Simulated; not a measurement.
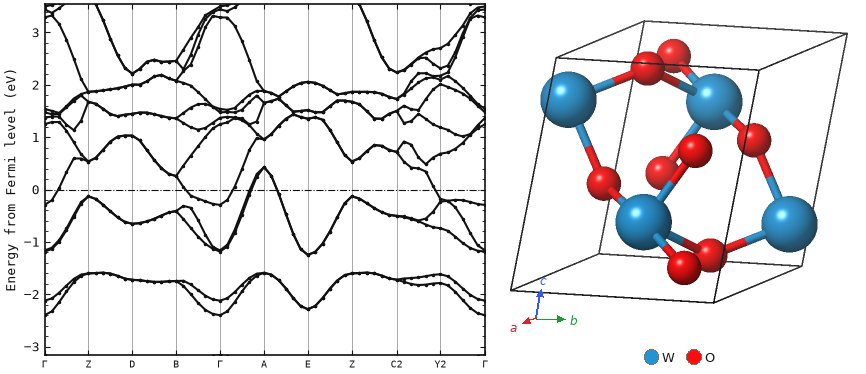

Band structure, beside the structure. Energies are counted from the Fermi level. The path runs straight from each named point to the next. The path has few k points, so lines between them are rough.

Calculation on WO2, space group P2_1/c (No. 14), 12 atoms in the cell, a database entry, rescaled.

Level of theory: DFT with r2SCAN, PAW plane waves, no spin polarisation, 5×5×5 k mesh, Fermi-Dirac smearing of 0.1 eV.

> Does this material conduct, going by its bands?

A metal: bands cross the Fermi level along this path.

> By band count a gap could open at this filling. What closes it?

The last band that the electron count would fill rises to 0.43 eV above the Fermi level at A, leaving holes there, and the next band dips to 0.29 eV below it at Γ, holding electrons: an overlap of 0.72 eV.

> Which levels at D lie nearest to the Fermi level?

At D the nearest levels lie 0.65 eV below and 1.03 eV above the Fermi level.

The atoms aren't at rest in this cell (largest force 1.0 eV/Å), so the relaxed material can differ. The cell is at −8 GPa in this functional. Spin-orbit coupling is left out, which matters for W.

The run behind this (12 atoms in its input) needed 4.2 min of wall time on one thread (processor not recorded). The program was a development build.
